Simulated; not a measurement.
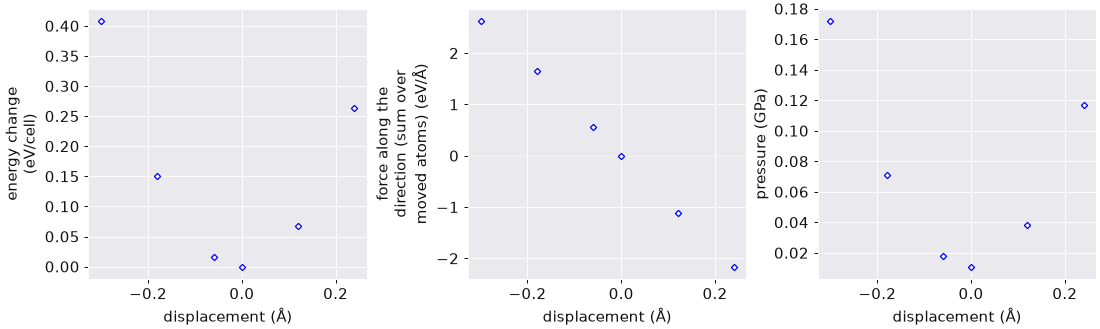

The plot gives the computed energy change, force along the direction (sum over moved atoms) and pressure against displacement for TiO, space group P-62m (No. 189).

Starting cell:
```
CELL_PARAMETERS angstrom
4.95844 0.00000 0.00000
-2.47922 4.29413 0.00000
0.00000 0.00000 2.83597
ATOMIC_POSITIONS crystal
Ti 0.66667 0.33333 0.50000
Ti 0.33333 0.66667 0.50000
Ti 0.00000 0.00000 0.00000
O 0.60529 0.60529 0.00000
O 0.39471 0.00000 0.00000
O 0.00000 0.39471 0.00000
```

Calculation: one atom of a crystal moved along a line, all else fixed, by plane-wave density functional theory with PAW datasets, free energies less that of the undisturbed cell, pressure positive in compression; scalar-relativistic. Level: PBEsol, no spin polarisation.

wave cutoff 420 eV; k mesh 12×12×16; occupations Gaussian; smearing width 0.15 eV; k shift (0, 0, 0) (mesh steps); start relaxed; moved atom 3; direction (0, 0, 1) (Cartesian unit vector).

Does the undistorted structure sit at the bottom of the curve?

Yes: the energy rises on both sides of the starting structure, which is therefore a minimum along this path.

Read off the course of the force along the direction (sum over moved atoms).

It falls from 2.63 eV/Å at displacement −0.30 Å to −2.16 eV/Å at 0.24 Å, and changes sign near 0.00 Å.

Read off the course of the pressure.

It goes from 0.172 GPa at displacement −0.30 Å to 0.117 GPa at 0.24 Å, not monotonically, with a low of 0.011 GPa at 0.00 Å.

Keep in mind: no spin polarisation, a magnetic state may lie lower.

Time and hardware: 6 of the runs behind this (PBEsol single point; inputs of 6 atoms) took 31 to 65 s of wall time each (median 48 s), on one thread of Arm Neoverse V1. Launch command: `dft run input.yaml --threads 1 --pin off --max-ram 2560MiB --backend cpu --events-out ev --progress --plain --runs-dir out`. The hosts were shared with other jobs. The program was a development build.
